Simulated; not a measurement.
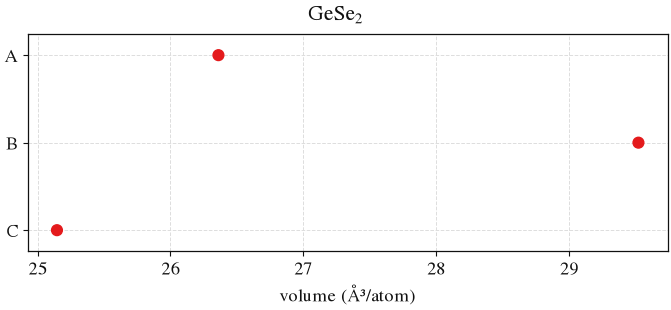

Plotted: volume by functional for GeSe₂, space group I-42d (No. 122). The labels are replaced by letters. In alphabetical order the cases are: LDA; PBE; PBE+D3(BJ).

The given structure:
```cif
data_structure
_symmetry_space_group_name_H-M 'P 1'
_symmetry_Int_Tables_number 1
_cell_length_a 6.3659
_cell_length_b 6.3659
_cell_length_c 6.3659
_cell_angle_alpha 124.413
_cell_angle_beta 124.413
_cell_angle_gamma 82.513
_cell_volume 168.66
loop_
_atom_site_label
_atom_site_type_symbol
_atom_site_fract_x
_atom_site_fract_y
_atom_site_fract_z
_atom_site_occupancy
Ge1 Ge 0.75000 0.25000 0.50000 1
Ge2 Ge 0.00000 0.00000 0.00000 1
Se1 Se 0.63704 0.62500 0.51204 1
Se2 Se 0.37500 0.88704 0.01204 1
Se3 Se 0.87500 0.36296 0.98796 1
Se4 Se 0.11296 0.12500 0.48796 1
```

Method: volume and cell lengths of one structure relaxed by several density functionals; plane waves with PAW datasets, Γ-centred k mesh. All runs: no spin polarisation.

```
       setting     value
   occupations  Gaussian
smearing width   0.02 eV
```

The space group named is that of the starting cell.

**Which letter stands for which functional?**

A: PBE+D3(BJ) (26.4 Å³/atom); B: PBE (29.5 Å³/atom); C: LDA (25.1 Å³/atom).

Wall times with 6 atoms in the input, where recorded: PBE cell relaxation, 38 s on 4 threads of Arm Neoverse V1; LDA cell relaxation, 4.1 min on one thread of AMD EPYC (Zen 3); PBE+D3(BJ) cell relaxation, 5.6 min on one thread of AMD EPYC (Zen 3). This isn't a like-for-like benchmark. The hosts were shared, so the times are rough. The program was a development build.
